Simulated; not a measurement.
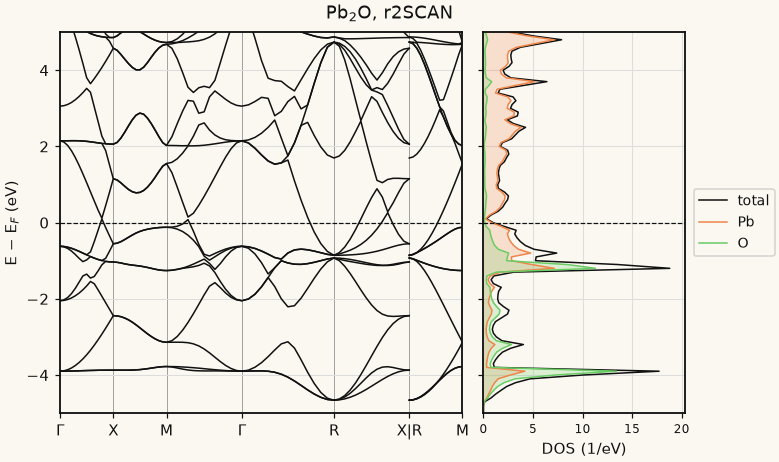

Band structure and density of states of Pb₂O, space group Pn-3m, 6 atoms in the cell. Level of theory: DFT r2SCAN, scalar-relativistic, plane waves, PAW, no spin polarisation, 8×8×8 k mesh, Gaussian smearing of 0.1 eV. Energies are counted from the Fermi level. The partial curves are projected on Löwdin-orthogonalised atomic shells.

A metal: 2 bands cross the Fermi level along this path. The last band that the electron count would fill rises to 0.26 eV above the Fermi level between R and X, leaving holes there, and the next band dips to 0.86 eV below it at R, holding electrons: an overlap of 1.12 eV. Bands cross the Fermi level on Γ–X, M–Γ, Γ–R, R–X and R–M, and not on X–M. At R the nearest levels lie 0.86 eV below and 1.70 eV above the Fermi level.

Spin-orbit coupling is left out, which matters for Pb.

Time and hardware: the r2SCAN single point behind this (6 atoms in its input) took 6.1 min (wall time) on one thread of Intel Xeon at 2.5 GHz (Skylake/Cascade Lake), with a peak memory of 0.92 GiB. The host was shared with other jobs. The program was a development build.
